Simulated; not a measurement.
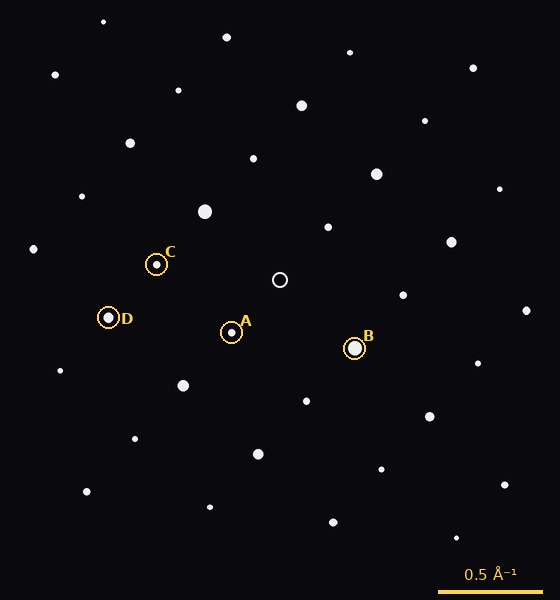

Simulated selected-area electron diffraction pattern (100 kV, kinematic approximation, thin crystal, B = 0.3 Å² for all atoms). The zone axis points towards the electron source and the pattern is seen from the source side.

The sample is AlNi, space group Pm-3m (No. 221), a = 2.89 Å. Structure: the end point of a relaxation with the program, DFT PBE, scalar-relativistic, plane waves, PAW.

```json
{"atom": "Al", "site": "1b", "symmetry": "m-3m", "x": "0.5000", "y": "0.5000", "z": "0.5000"}
{"atom": "Ni", "site": "1a", "symmetry": "m-3m", "x": "0.0000", "y": "0.0000", "z": "0.0000"}
```

Spot A is indexed 0 0 -1 and spot B -1 1 0.

Index the other marked spots.

C = A − B = 1 -1 -1 (d = 1.670 Å). D = 2A − B = 1 -1 -2 (d = 1.181 Å).

Which zone axis is this?

The cross product of A and B is parallel to [110]; every spot obeys hu + kv + lw = 0.

The PBE cell relaxation behind this (2 atoms in its input) took 40 s (wall time) on one thread (processor not recorded). Command: `dft run input.yaml --threads 1 --pin off --max-ram 2560MiB --backend cpu --events-out ev --progress --plain --runs-dir out`. The program was a development build.
